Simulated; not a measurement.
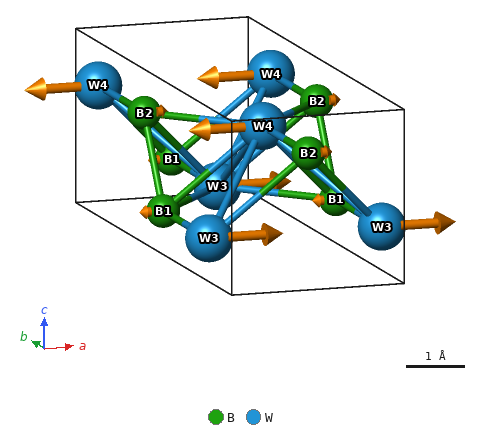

The lowest optical mode of crystalline BW, space group Cmcm (No. 63), at the zone centre. Displacements are drawn as orange arrows; their common scale and sign are arbitrary. The picture is a ball-and-stick view of the conventional cell (2 times the calculation's cell), seen slightly off an axis. Lengths and directions refer to the drawn axes.

The calculation used DFT PBE, scalar-relativistic, plane waves, PAW.

Input
```yaml
crystal:
  lattice:
    - [1.5903924704, -4.2578145791, 0.0]
    - [1.5903924704, 4.2578145791, 0.0]
    - [0.0, 0.0, 3.1012588037]
  atoms:
    - { symbol: B, position: [0.5609453429, 0.4390546571, 0.25] }
    - { symbol: B, position: [0.4390546571, 0.5609453429, 0.75] }
    - { symbol: W, position: [0.8556006337, 0.1443993663, 0.25] }
    - { symbol: W, position: [0.1443993663, 0.8556006337, 0.75] }
basis:
  ecutwfc: 420
kpoints:
  mp_grid: { grid: [14, 14, 14] }
hamiltonian:
  xc: pbe
scf:
  occupations: { method: fermi_dirac, width: 0.15 }
output:
  eigenvalues: true
phonons:
  method: dfpt
  eigenvectors: true
```

Run as
```bash
dft run input.yaml --threads 1 --pin off --max-ram 3072MiB --backend cpu --events-out ev --progress --plain --runs-dir out
```

The frequencies depend somewhat on the k-mesh and the smearing.

Is this crystal at a minimum with respect to the drawn distortion?

Yes: this softest mode has a real frequency, and so have all others here. That speaks for this wave vector alone: the rest of the zone isn't judged here. This is the B₁g mode at 151 cm⁻¹, the lowest optical level, Raman-active by symmetry. All motion is along a; atoms of one kind move against one another, with no net shift of any sublattice.

The PBE phonon run behind this needed 4.6 min of wall time on one thread of Arm Neoverse V1, with a peak memory of 1.5 GiB. The host was shared, and the program was a development build.
